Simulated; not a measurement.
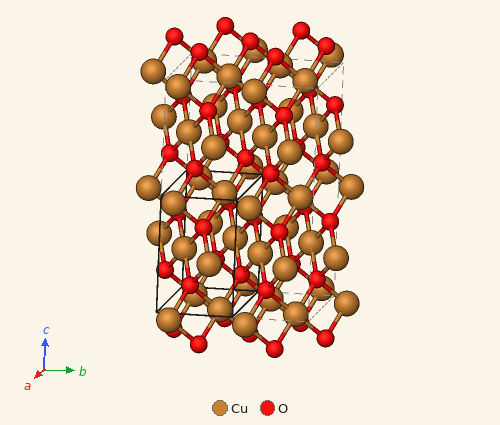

CuO (space group C2/c, No. 15): the end point of a relaxation in a fixed cell with DFT PBE+U, scalar-relativistic, plane waves, PAW.

Bonds are taken as Cu–O below 2.2 Å. Simplification: prune 0- and 1-connected atoms, fold 2-connected ones into links.

What kind of net remains, and which atoms are its nodes?

A binodal (4,4)-connected, three-periodic net: O is a 4-connected node; Cu is a 4-connected node, in the ratio 1:1.

Does the net have a name?

It is the pts net, known from cooperite, PtS.

Is the net interpenetrated?

It is a single net, without interpenetration.

Give the point symbol of each node (shortest cycle at each angle).

O: 4^2.8^4; Cu: 4^2.8^4.

Time and hardware: the PBE+U relaxation behind this (4 atoms in its input) needed 2.4 min of wall time on one thread of Arm Neoverse V2, with a peak memory of 1.1 GiB. The host was shared with other jobs. The program was a development build.
